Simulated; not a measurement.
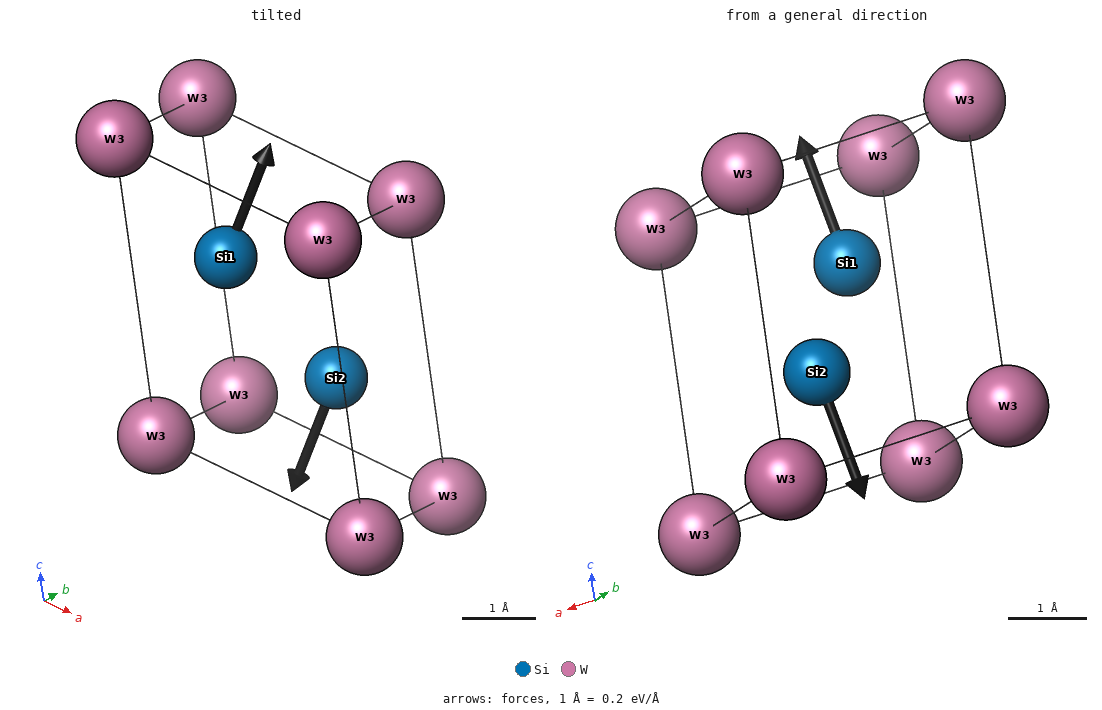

Spheres-only drawing of the structure, looking slightly off an axis and from a general direction. The frame is the cell (the run's own, in a reduced setting); atoms at its boundary are shown with their periodic copies. The arrows are the computed forces on the atoms.

System: Si2W. Theory: DFT PBEsol, scalar-relativistic, plane waves, PAW. Numerical settings: wavefunction cutoff 420 eV, k-points about 0.14 Å⁻¹ apart, Gaussian smearing of 0.15 eV, no spin polarisation.

> Is this an equilibrium geometry?

No. The atoms still feel forces of up to about 0.27 eV/Å, far above a usual threshold of 0.01 to 0.03 eV/Å.

> Where does the largest force act?

Si1 and Si2, about 0.27 eV/Å.

Starting structure: a structure as deposited in the Crystallography Open Database. The cell was then strained or its atoms displaced on purpose. The program was used for an electronic-structure calculation on it.

Run time: the PBEsol single point behind this (3 atoms in its input) took 7.5 s on 2 threads of AMD EPYC 9R45 (Zen 5), with a peak memory of 0.7 GiB. The host was shared, so the time is rough. The program was a development build.
